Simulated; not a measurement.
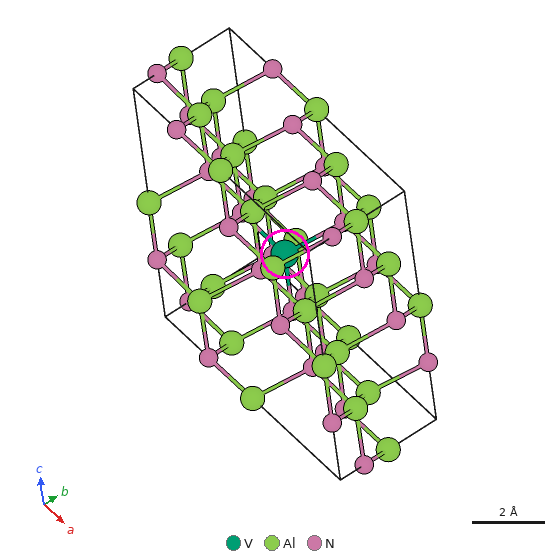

Crystal structure, ball-and-stick style, seen slightly off an axis. One supercell is framed, with atoms on its boundary repeated. The host is AlN, in a cell of 32 sites, and the cell carries a charge of +1. A ring marks the defect's site.

### Which defect is modelled here, and what are its neighbours?

Vanadium on an aluminium site (a substitutional impurity). It is bonded to four N in a tetrahedral arrangement at about 1.9 Å.

Setup: unnamed code, DFT PBE, scalar-relativistic, plane waves, PAW; plane waves up to 420 eV, a 2×2×2 k-point mesh, Gaussian smearing of 0.01 eV, collinear spins.

### Is the defect spin-polarised?

Yes, a net moment of 1.0 μB per cell in this solution.

The atoms were relaxed in the host's cell with DFT PBE, scalar-relativistic, plane waves, PAW.

Run time: the PBE relaxation behind this (32 atoms in its input) took 31 s of wall time on 4 threads of Arm Neoverse V1, with a peak memory of 1.1 GiB. The machine was shared, and the program was a development build.
